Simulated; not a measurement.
Ti$_{4}$O$_{5}$

```cif
data_structure
_symmetry_space_group_name_H-M 'P 1'
_symmetry_Int_Tables_number 1
_cell_length_a 6.6123
_cell_length_b 6.6123
_cell_length_c 4.1506
_cell_angle_alpha 90.000
_cell_angle_beta 90.000
_cell_angle_gamma 90.000
_cell_volume 181.48
loop_
_atom_site_label
_atom_site_type_symbol
_atom_site_fract_x
_atom_site_fract_y
_atom_site_fract_z
_atom_site_occupancy
Ti1 Ti 0.71655 0.89130 0.50000 1
Ti2 Ti 0.21655 0.39130 0.00000 1
Ti3 Ti 0.39130 0.78345 0.00000 1
Ti4 Ti 0.89130 0.28345 0.50000 1
Ti5 Ti 0.10870 0.71655 0.50000 1
Ti6 Ti 0.60870 0.21655 0.00000 1
Ti7 Ti 0.28345 0.10870 0.50000 1
Ti8 Ti 0.78345 0.60870 0.00000 1
O1 O 0.81075 0.59113 0.50000 1
O2 O 0.31075 0.09113 0.00000 1
O3 O 0.09113 0.68925 0.00000 1
O4 O 0.59113 0.18925 0.50000 1
O5 O 0.40887 0.81075 0.50000 1
O6 O 0.90887 0.31075 0.00000 1
O7 O 0.18925 0.40887 0.50000 1
O8 O 0.68925 0.90887 0.00000 1
O9 O 0.00000 0.00000 0.50000 1
O10 O 0.50000 0.50000 0.00000 1
```

Space group I4/m; a cell that goes back to a database of computed crystals (as listed there, or changed since), not necessarily the ambient phase; computed pressure about 3 GPa in this cell; computed without spin polarisation.

Theory: DFT PBE, scalar-relativistic, plane waves, PAW.

Core electrons are frozen (PAW), and the valence fields are smoothed inside the atomic spheres.

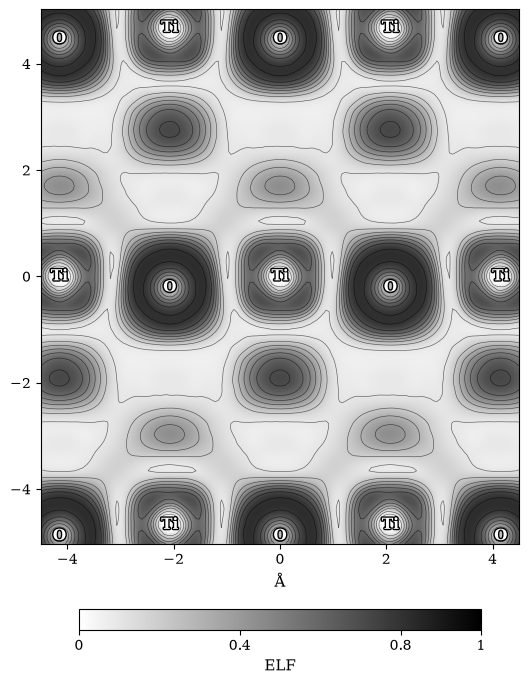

Figure 1. Electron localisation function on the (110) plane of the conventional cell.

Question: Read the bonding off the picture.

Answer: The section cuts through Ti and O sites. Atoms just off the plane (O, 0.8 Å away) can leave unmarked features too. Ti–O (2.09 Å): the ELF peaks at about 0.80 in the valence shell of O, 0.6 Å from its nucleus, and is about 0.15 at the midpoint (no shared electron pair shows on this line). The features right at Ti lie inside the PAW spheres, where the map follows smoothed inner orbitals and isn't to be read closely.

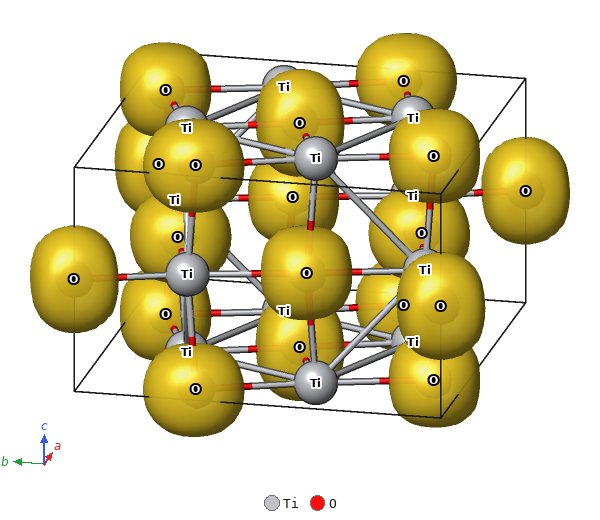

Figure 2. Isosurface of the electron localisation function at 0.65 (yellow), seen at an oblique angle. Only the valence region is drawn (cores and ρ < 0.01 e/Å³ removed). Sticks mark near contacts.

Question: Where are the electrons localised?

Answer: The surface consists of ten regions wrapped around O (the valence shell of each), counted in one cell of 18 atoms. Regions shared between cells count once. Profiles from the grid: Ti–O (2.01 Å): the ELF peaks at about 0.80 in the valence shell of O, 0.6 Å from its nucleus, and is about 0.15 at the midpoint; no localised pair shows between them. Ti–Ti (2.83 Å): the ELF is about 0.20 at the midpoint (no shared electron pair shows on this line).

Question: Metal or insulator at this level of theory?

Answer: It has no gap at the Fermi level in this calculation; for some compounds with open d or f shells that is a failure of the functional, or of the magnetic order tried, and not a property.

Timing: a run of the PBE single point behind this (9 atoms in its input) needed 75 s of wall time on 2 threads of Intel Xeon at 2.5 GHz (Skylake/Cascade Lake), with a peak memory of 0.69 GiB. The command was `dft run input.yaml --threads 2 --pin off --max-ram 5120MiB --backend cpu --events-out ev --progress --plain --runs-dir out`. The host was shared, and the program was a development build.
